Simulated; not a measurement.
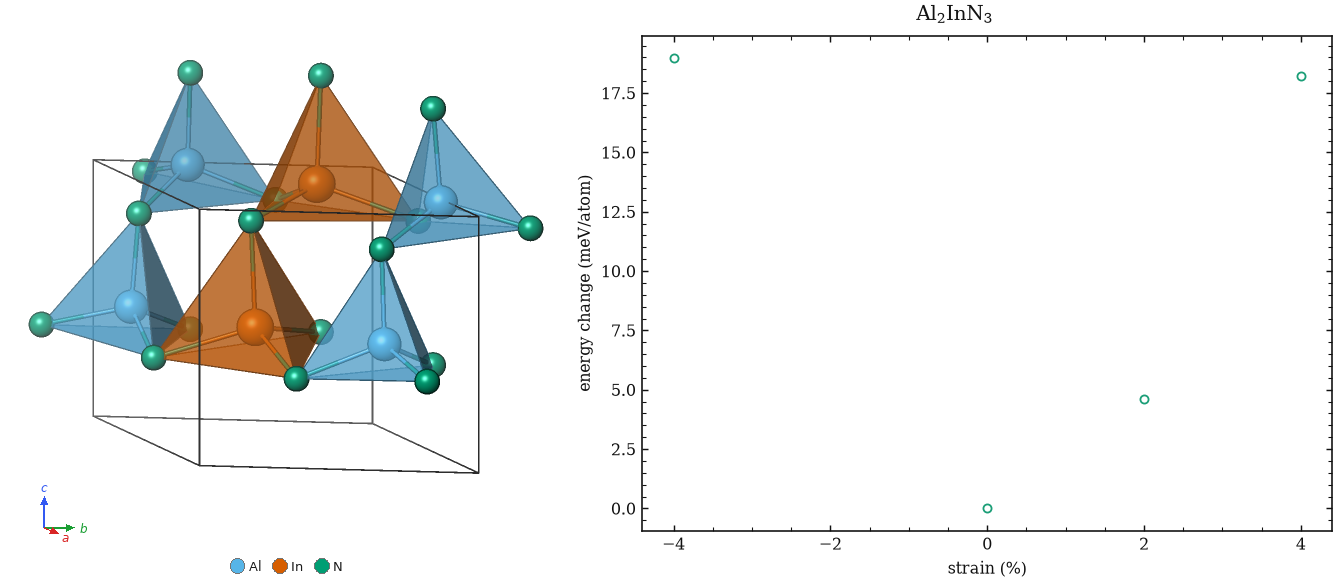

The plot gives the computed energy change against strain for Al₂InN₃, space group Cmc2_1 (No. 36). The cell is drawn beside the plot.

Cell as given: a = 5.672 Å, b = 5.672 Å, c = 5.249 Å, α = 90.00°, β = 90.00°, γ = 59.81°; 12 atoms.

Method: energy, stress and cell of a relaxed crystal along a series of strains, atoms and what the cell freedom names relaxed within the symmetry; plane waves with PAW datasets, Γ-centred k mesh; energies extrapolated to zero smearing. Level: PBE, no spin polarisation.

- wave cutoff: 420 eV
- k mesh: 6×6×6
- occupations: Gaussian
- smearing width: 0.02 eV
- strain kind: stretch along c with a and b held
- cell freedom: cell held, only c stretched

The point at strain −2 % is left out of the plot. What does the calculation give there?

```
strain (%)  energy change (meV/atom)
        -2                      4.73
```

Wall time of the runs with 12 atoms in the input: PBE single point, 29 s on 2 threads of AMD EPYC (Zen 3); PBE relaxation (4 runs), 79 to 86 s each on 2 threads of Arm Neoverse V2. Each time covers all that its run computed. The hosts were shared, and the program was a development build.
